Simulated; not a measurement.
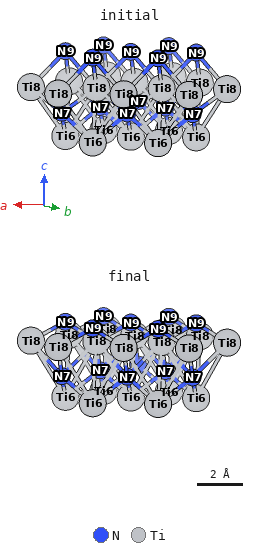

The structure of a slab of composition Ti$_{4}$N$_{5}$ (cut from the Fm-3m phase) before (top) and after (bottom) a constrained relaxation, at one scale.

The picture is a ball-and-stick view of the atoms within 5.0 Å of the atom that moves most (axes of the 2 × 3 repeat of the cell, outlined in the plane, without the vacuum), seen from a free direction.

Case: N put at a hollow Ti-Ti-Ti site. The slab is the (1 1 1) face of TiN with N on it. 4 atoms are held fixed.

The calculation used an electronic-structure code, DFT PBEsol, scalar-relativistic, plane waves, PAW. Settings: plane-wave cutoff 420 eV; k-point mesh 12 × 12 × 1; occupations gaussian; smearing width 0.1 eV; no spin polarisation; dipole correction; atoms relaxed in a fixed cell; force threshold 0.03 eV/Å; at most 70 steps.

Question: Describe what moved and what it gained.

Answer: The atom that moves furthest is N9 (0.44 Å along the normal (−c)). By element the largest moves are N 0.44 Å, Ti 0.34 Å. The cell stays as it was. Among the contacts that change: Ti8–N9 2.319 → 1.885 Å, Ti6–Ti8 2.870 → 3.142 Å, N7–Ti8 2.017 → 2.282 Å, Ti6–N7 2.118 → 2.053 Å. Among the angles between lasting bonds that change: Ti8–N9–Ti8 79.7° → 104.1°, Ti8–N7–Ti8 95.0° → 81.3°, Ti6–N7–Ti8 87.9° → 92.7°. After 6 geometry steps the energy has fallen by 3.045 eV per cell of the calculation. Largest force component left free by the constraints: 5.5 eV/Å at the start, 0.021 eV/Å at the end.

Limits of the set-up: the cell has an odd number of electrons but was run without spin polarisation; the periodic images lie only 3.0 Å apart, so the values are limited by the cell's size.

Cost: the PBEsol relaxation behind this (9 atoms in its input) took 44 s of wall time on 2 threads of Intel Xeon 6975P-C (Granite Rapids), with a peak memory of 0.55 GiB. Command: `dft run input.yaml --threads 2 --pin off --max-ram 5120MiB --backend cpu --events-out ev --progress --plain --runs-dir out`. The host was shared, and the program was a development build.
